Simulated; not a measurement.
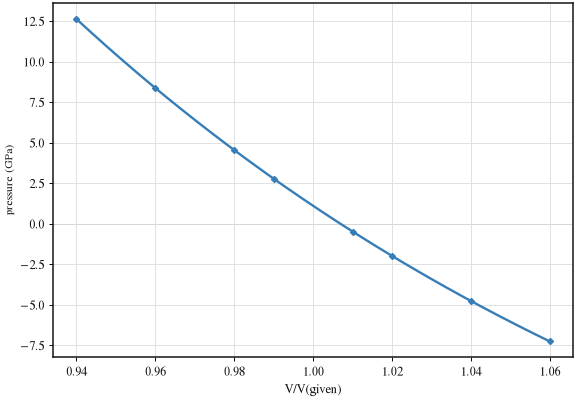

Plotted: pressure against V/V(given).

Method: periodic Kohn-Sham DFT of a crystal at fixed atoms, scaled to the stated factor times the given cell; pressure positive in compression. Level: LDA.

**For which of these solids was it computed?**
A. Y, P6_3/mmc (No. 194), 33.2 Å³/atom
B. As, R-3m (No. 166), 21.3 Å³/atom
C. MoS₂, P6_3/mmc (No. 194), 17.7 Å³/atom

C, MoS₂: pressure from −7.2 GPa to 12.6 GPa. The others give: Y, pressure from −5.108 GPa to −1.678 GPa; As, pressure from −5.401 GPa to 3.796 GPa.

For As, limits of the calculation: PAW files made with PBE; no gap: field gradients move with the k mesh; the atomic fractions, and in a volume scan the shape, are frozen while scaling, which makes layered, chain and framework solids too stiff.

For MoS₂, limits of the calculation: field gradient without spin-orbit coupling on heavy atoms; the atomic fractions, and in a volume scan the shape, are frozen while scaling, which makes layered, chain and framework solids too stiff.

For Y, limits of the calculation: no gap: field gradients move with the k mesh; the volumes run don't bracket the minimum of the energy, so any equilibrium value is extrapolated; the atomic fractions, and in a volume scan the shape, are frozen while scaling, which makes layered, chain and framework solids too stiff.

Time and hardware: 20 timed runs behind this (inputs of 2 to 6 atoms) took 8.3 to 16 s of wall time each (median 11 s), on 1 to 2 threads of Arm Neoverse V1 or Arm Neoverse V2. Launch command of the longest: `dft run input.yaml --threads 1 --pin off --max-ram 3072MiB --backend cpu --events-out ev --progress --plain --runs-dir out`. The hosts were shared, and the program was a development build.
